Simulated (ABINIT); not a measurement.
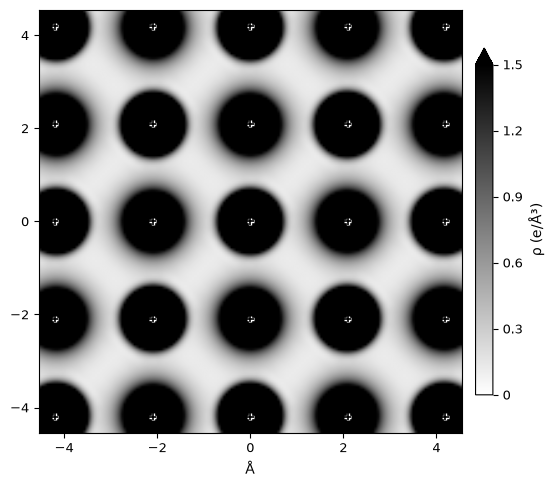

The valence electron density on a plane through atoms (crosses mark nuclei in the plane).

Theory: Kohn-Sham DFT of a periodic cell, PBE, JTH PAW PBE v2.0 in ABINIT 10.8.3.

Candidates:
A. Li, a = 3.51 Å, b = 3.51 Å, c = 3.51 Å, α = 90.00°, β = 90.00°, γ = 90.00°. Space group Im-3m.
B. MgO, a = 4.19 Å, b = 4.19 Å, c = 4.19 Å, α = 90.00°, β = 90.00°, γ = 90.00°. Space group Fm-3m; a cell that goes back to a database of computed crystals (as listed there, or changed since), not necessarily the ambient phase; computed pressure about 7 GPa in this cell.
C. ZnO, a = 3.25 Å, b = 3.25 Å, c = 5.21 Å, α = 90.00°, β = 90.00°, γ = 120.00°. Space group P1; not relaxed (largest force 1.0 eV/Å); computed pressure about 5 GPa in this cell.

### Which candidate gave the map?

Candidate B: MgO on the (100) plane of the conventional cell, which holds Mg and O. Mg–O (2.10 Å): ρ is about 0.34 e/Å³ halfway.

Timing: 3 timed runs behind this (PBE single point) took 2.6 s to 12 min of wall time each, on one thread of various AMD EPYC and Arm Neoverse processors. Launch command: `abinit run.abi > log 2>&1`. The hosts were shared, so the times are rough.
